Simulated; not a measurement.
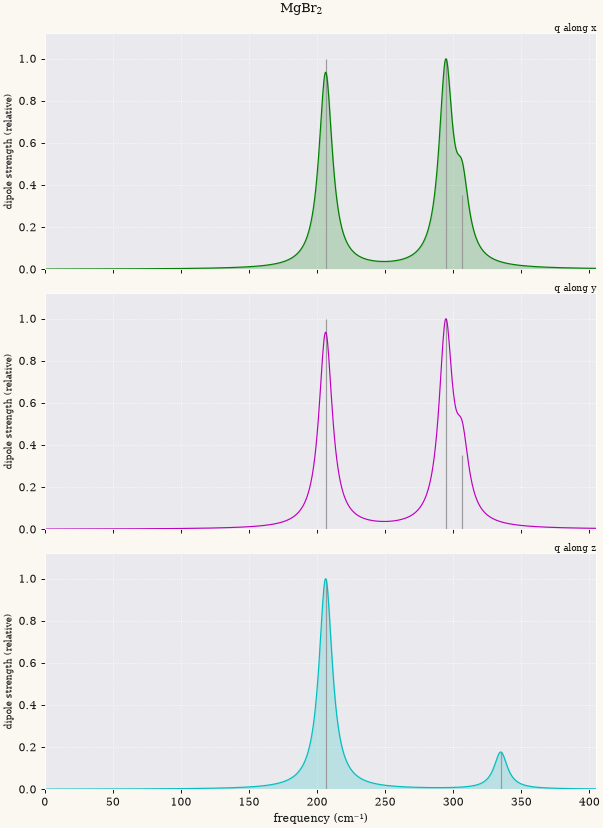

The picture above shows the polar optical modes, transverse and longitudinal, for each direction of approach to the zone centre for MgBr₂, space group P-3m1 (No. 164). Lines are broadened by Lorentzians of 12 cm⁻¹ full width; each panel is scaled to its strongest line.

Structure:
```xyz
3
Lattice="3.8188 0.0000 0.0000 -1.9094 3.3072 0.0000 0.0000 0.0000 6.5976" Properties=species:S:1:pos:R:3 pbc="T T T"
Mg    0.0000    0.0000    0.0000
Br    0.0000    2.2048    1.5033
Br    1.9094    1.1024    5.0943
```

Computed with an electronic-structure code: optical phonons of an insulator on the approach to the zone centre along x, y and z with the field of polar modes, imaginary frequencies are negative, field response on a mesh refined by the program; plane waves with PAW datasets. Level: PBEsol, no spin polarisation.

wave cutoff 420 eV; k mesh 9×9×4; occupations fixed; pressure 0 GPa.

Q: Where do the polar lines stronger than 2 % of the strongest lie for each direction?

A: Along x the polar lines lie at 206.3, 294.5, 306.6 cm⁻¹; along y the polar lines lie at 206.3, 294.5, 306.6 cm⁻¹; along z the polar lines lie at 206.3, 334.9 cm⁻¹.

Note: odd k mesh can miss points on the zone edge.

The computed values:

```tsv
at	frequency (cm⁻¹)	degeneracy	dipole strength ((D/Å)²/amu)
x	91.2	2	0
x	142.7	1	0
x	206.3	1	5.98
x	294.5	1	5.98
x	306.6	1	2.1
y	91.2	2	0
y	142.7	1	0
y	206.3	1	5.98
y	294.5	1	5.98
y	306.6	1	2.1
z	91.2	2	0
z	142.7	1	0
z	206.3	2	12
z	334.9	1	2.1
```

Time and hardware: the PBEsol phonon run behind this took 1.7 min (wall time) on one thread (processor not recorded). The program was a development build.
